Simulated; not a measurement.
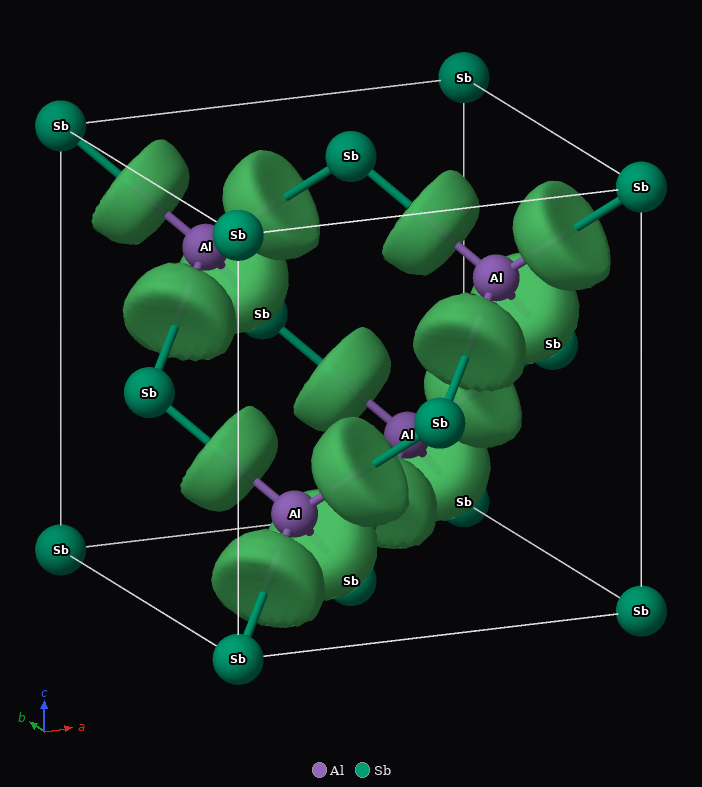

The picture shows: AlSb. Isosurface of the ELF at 0.7 (green), seen slightly off an axis. Only the valence region is drawn (cores and ρ < 0.01 e/Å³ removed). Sticks mark near contacts.

Space group F-43m.

Level of theory: DFT PBE, scalar-relativistic, plane waves, PAW.

> Describe the localisation domains.

At this value the surface marks out 16 regions between bonded Al–Sb atoms (shared pairs), counted in one cell of 8 atoms. Any copies at cell faces, edges or corners count once.

Values along the shortest contacts:
Al–Sb (2.70 Å): the ELF peaks at about 0.95 between the atoms: a shared electron pair.

A run of the PBE single point behind this took 6 s of wall time on one thread of Intel Xeon Platinum 8581C (Emerald Rapids). Shared host; development build.
